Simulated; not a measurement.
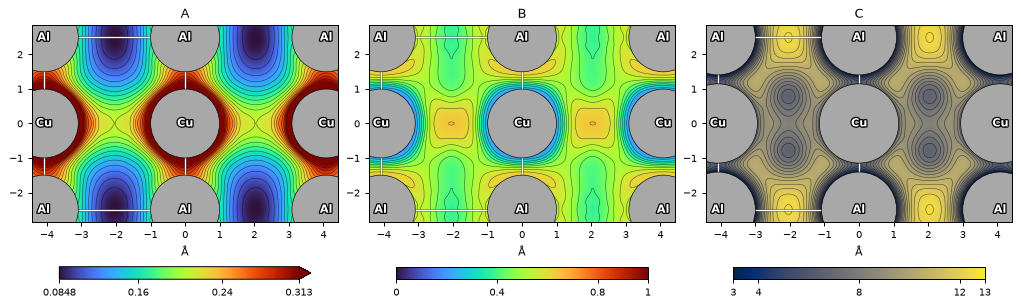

Al₂Cu: 3 fields on the (011) plane of the conventional cell, with unlabelled colour scales. Grey discs cover the atomic cores.

Space group P4/mmm; a cell that goes back to a database of computed crystals (as listed there, or changed since), not necessarily the ambient phase; computed without spin polarisation.

Computed with DFT PBEsol, scalar-relativistic, plane waves, PAW.

Question: Match the panels to the quantities (electron localisation function, electrostatic potential energy of an electron and valence pseudo-density).

Answer: Panel A: valence pseudo-density. Panel B: electron localisation function. Panel C: electrostatic potential energy of an electron (low next to the atoms, rising into the space between them). From the grid: Al–Cu (2.49 Å): the density is about 0.31 e/Å³ at the midpoint; the ELF peaks at about 0.65 between the atoms.

Time and hardware: a run of the PBEsol single point behind this (3 atoms in its input) took 14 s of wall time on one thread of Arm Neoverse V2, with a peak memory of 0.42 GiB. The host was shared with other jobs. The program was a development build.
